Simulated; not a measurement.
A periodic structure is given below.

```cif
data_structure
_symmetry_space_group_name_H-M 'P 1'
_symmetry_Int_Tables_number 1
_cell_length_a 3.6200
_cell_length_b 3.6200
_cell_length_c 3.6200
_cell_angle_alpha 90.000
_cell_angle_beta 90.000
_cell_angle_gamma 90.000
_cell_volume 47.44
loop_
_atom_site_label
_atom_site_type_symbol
_atom_site_fract_x
_atom_site_fract_y
_atom_site_fract_z
_atom_site_occupancy
Zr1 Zr 0.00000 0.00000 0.00000 1
Zr2 Zr 0.50000 0.50000 0.50000 1
```

Q: Give a crystallographic description of this input.

A: The element is zirconium. The structure has Im-3m (No. 229) symmetry and a body-centred cubic lattice. In terms of structure types, this is body-centred cubic (W type). The cell holds two atoms. Zr is coordinated by eight Zr in a cubic arrangement at 3.14 Å. Not all metal-metal contacts are counted. The bonds build a three-dimensional framework.

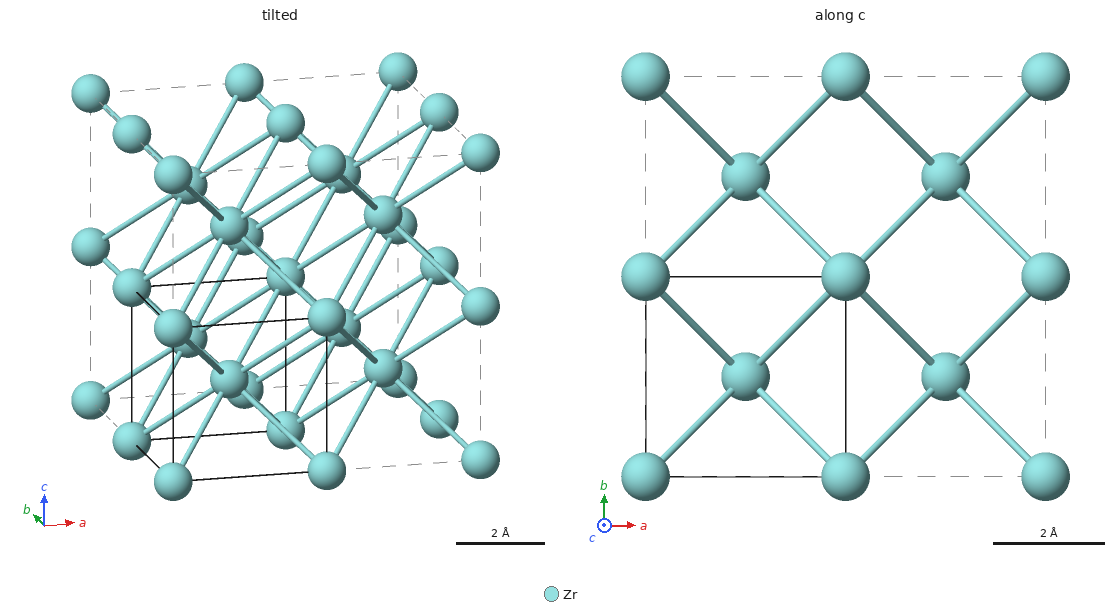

We look at a ball-and-stick model of the crystal slightly off an axis and along the c axis. The conventional unit cell (solid box) is repeated to 2×2×2 cells.

Its origin is a structure as deposited in the Crystallography Open Database. Earlier steps of the study may have refined or changed the cell and positions. It was run through an electronic-structure code as a DFT input.

The run behind this took 10 s of wall time on one thread of Arm Neoverse V2. Command: `dft run input.yaml --threads 1 --pin off --max-ram 2048MiB --backend cpu --events-out ev --progress --plain --runs-dir out`. The host was shared, and the program was a development build.
